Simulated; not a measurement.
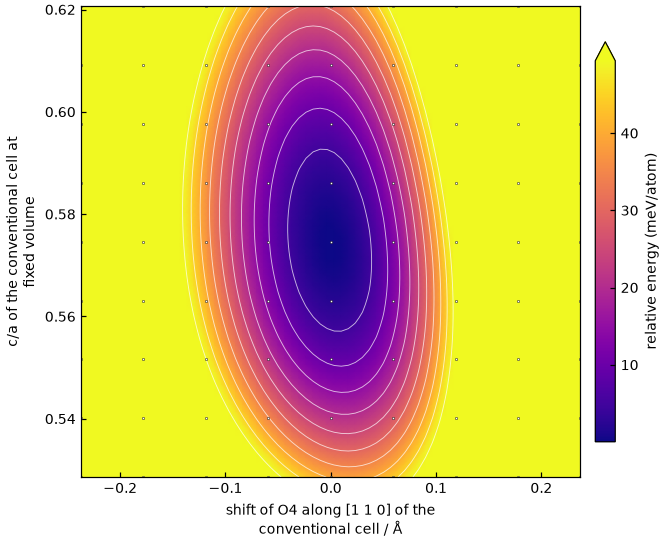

TiO (P-62m, No. 189; 6 atoms in the cell). The energy is mapped over a free internal coordinate and the cell. Coordinates scanned: (1) shift of O4 along [1 1 0] of the conventional cell, Cartesian (0.5 0.87 0), its symmetry partners moved as symmetry demands (measured in the relaxed cell); (2) c/a of the conventional cell at fixed volume. Nothing is relaxed (all other coordinates fixed). The scan uses a 9 × 9 grid. Points are written as (first, second). Energies: meV/atom, counted from the lowest grid point. The runs have no spin polarisation; a magnetic state may lie lower. These are results of DFT PBE+U, scalar-relativistic, plane waves, PAW, not measurements. Settings: cutoff 520 eV, k-mesh 9×9×14 in the order of the run's cell vectors, gaussian smearing 0.15 eV, U_eff Ti 4 eV, no spin polarisation.

In the figure: a smooth colour map with a few white contour lines, dots at the grid points, one colour for all values above the top of the scale. Between grid points the surface is interpolated.

> Where is the minimum, and how stiff is the well along each coordinate?

The interpolated minimum is at the first coordinate ≈ 0.000 Å, the second coordinate ≈ 0.575. The curvatures there are about 39 eV/Å² and 195 eV, with a cross term of about 16 eV/Å (per cell of 6 atoms). Round the minimum the valley is somewhat tilted: raising the first coordinate shifts the best value of the second coordinate downwards (coupling k₁₂/√(k₁₁k₂₂) about 0.2).

PAW datasets: the set soft_1.

Time and hardware: the run behind this (6 atoms in its input) took 16 min (wall time) on 4 threads of Arm Neoverse V1. Launch command: `dft run input.yaml --threads 4 --pin off --max-ram 8192MiB --backend cpu --events-out ev --progress --plain --runs-dir out`. The host was shared, and the program was a development build.
